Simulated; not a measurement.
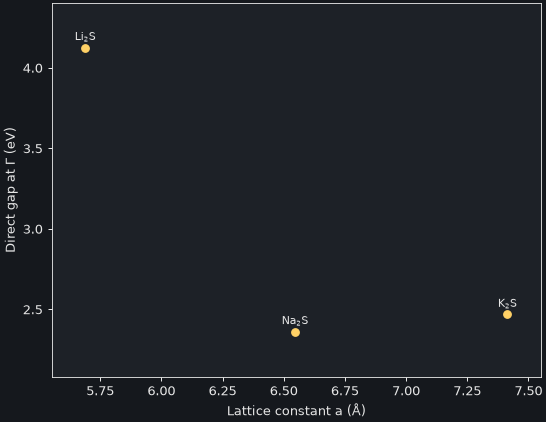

Direct gap at Γ, for three antifluorite-type crystals against the lattice constant, each in its database cell. All by LAPW with PBEsol, without spin-orbit coupling, no moments; potentials: all-electron LAPW.

> How does the value at Γ change from Li to K?

Li$_{2}$S 4.12, Na$_{2}$S 2.36 and K$_{2}$S 2.47 eV: it doesn't move in one direction down the group.

| compound | a (Å) | k mesh | Γ (eV) | smallest gap found (eV) |
| --- | --- | --- | --- | --- |
| Li$_{2}$S | 5.689 | 8×8×8 | 4.12 | 3.22 |
| Na$_{2}$S | 6.547 | 7×7×7 | 2.36 | 2.36 |
| K$_{2}$S | 7.414 | 6×6×6 | 2.47 | 2.27 |

LDA, GGA and most meta-GGA functionals understate gaps. K$_{2}$S: the cell is a database's computed one. The cells aren't all at rest for this functional, so they lie at different pressures. In Li$_{2}$S and K$_{2}$S the smallest gap is indirect or lies off these points.

Run times: 3 timed runs behind this (PBEsol single point; inputs of 3 atoms) needed 1.6 to 2.9 s of wall time each, on 2 threads of various Arm Neoverse and Intel Xeon processors. The hosts were shared, and the program was a development build.
